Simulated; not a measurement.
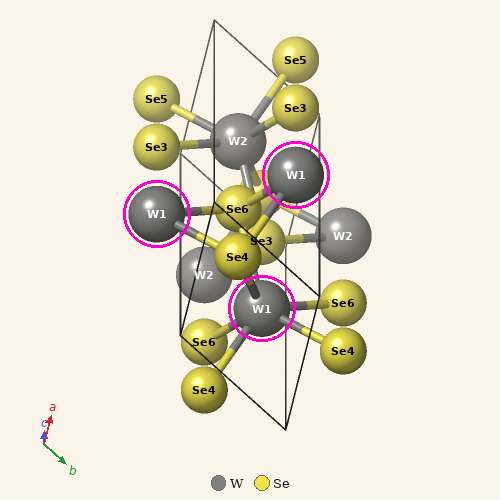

The system is WSe2 (P6_3/mmc, No. 194; 6 atoms in the cell); the picture shows the reference structure. Atom W1 is moved over a plane while all other atoms and the cell stay fixed (its periodic images move with it) (x along [1 0 0], y along [1 2 0], z along [0 0 1] of the conventional cell). Coordinates scanned: (1) shift of W1 along y; (2) shift of W1 along z. The scan uses a 5 × 5 grid; 15 points were computed and 10 follow by symmetry. Points are written as (first, second). Energies are in eV per cell, from the lowest grid point. Level of theory: DFT PBE+D3(BJ), scalar-relativistic, plane waves, PAW. Settings: cutoff 420 eV, k-mesh 12×12×2 in the order of the run's cell vectors, gaussian smearing 0.05 eV, no spin polarisation.

Its coordinates:

```
CELL_PARAMETERS angstrom
3.27903 0.00000 0.00000
-1.63951 2.83972 0.00000
0.00000 0.00000 12.78861
ATOMIC_POSITIONS crystal
W 0.33333 0.66667 0.25000
W 0.66667 0.33333 0.75000
Se 0.33333 0.66667 0.61829
Se 0.66667 0.33333 0.11829
Se 0.33333 0.66667 0.88171
Se 0.66667 0.33333 0.38171
```

Range: shift of W1 along y from −0.2 to 0.2 Å; shift of W1 along z from −0.2 to 0.2 Å.

Q: What landscape does the calculation give?

A: The lowest grid point is at (0.0 Å, 0.0 Å). It is the only kind of minimum in the scanned range. The highest grid point, (0.2 Å, −0.2 Å), lies 0.99 eV above the lowest. Near the minimum the curvatures are about 19 and 29 eV/Å² along the soft and the stiff direction.

```
shift of W1 along z ↓, shift of W1 along y →  −0.2  −0.1   0.0   0.1   0.2
                                         0.2  0.95  0.67  0.57  0.68  0.99
                                         0.1  0.50  0.24  0.14  0.24  0.53
                                         0.0  0.35  0.09  0.00  0.09  0.38
                                        −0.1  0.50  0.24  0.14  0.24  0.53
                                        −0.2  0.95  0.67  0.57  0.68  0.99
```

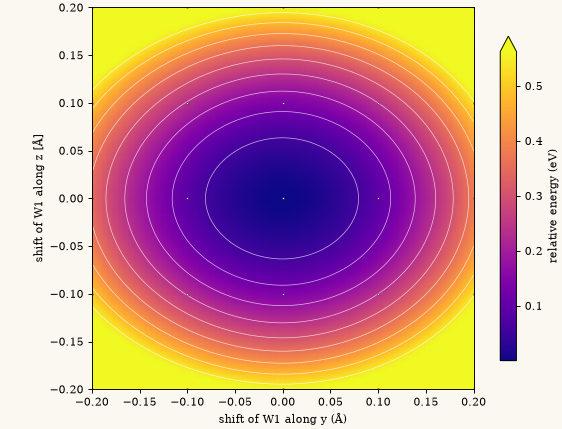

The picture shows a smooth colour map with a few white contour lines, dots at the grid points, one colour for all values above the top of the scale. Between grid points the surface is interpolated.
